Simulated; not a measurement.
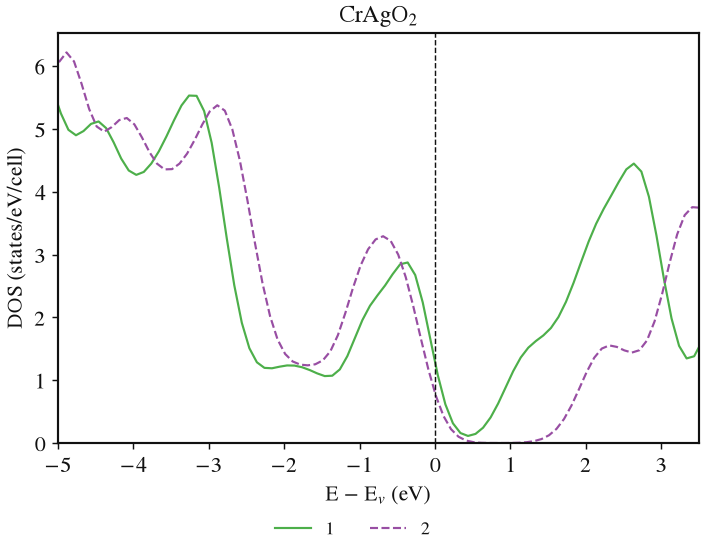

Total densities of states of CrAgO$_{2}$, space group R-3m (No. 166), 4 atoms in the primitive cell (a = 2.985 Å, c = 18.510 Å (hexagonal axes)), by two methods on the same cell. The DOS curves are built from the levels of the k mesh with Gaussians 0.55 eV wide, which also blur the band edges; ripples of that width can come from the mesh. Each is counted from its own valence-band top.

> Which curve is which? The methods: r2SCAN, PBEsol.

1 is PBEsol; 2 is r2SCAN. PBEsol gives a gap of 0.51 eV and r2SCAN gives a gap of 1.46 eV.

Settings. PBEsol: all-electron LAPW, collinear spin, ferromagnetic start, no spin-orbit coupling, 10×10×10 k mesh, Fermi-Dirac smearing of 0.05 eV. r2SCAN: all-electron LAPW, collinear spin, ferromagnetic start, no spin-orbit coupling, 10×10×10 k mesh, Fermi-Dirac smearing of 0.05 eV.

Gaps are the smallest over all k points computed. The run ends ferromagnetic, with 3.00 μB a cell. A cell with one magnetic atom can't hold antiferromagnetic order, which such compounds often take. LDA, GGA and most meta-GGA functionals understate gaps.

Wall times with 4 atoms in the input: PBEsol band structure, 62 s; r2SCAN band structure, 84 s. They ran on 4 threads of Intel Xeon at 2.7 GHz. Launch command: `dft run input.yaml --threads 4 --pin off --max-ram 12288MiB --backend cpu --events-out ev --progress --plain --runs-dir out`. Each time covers all that its run computed. The hosts were shared, and the program was a development build.
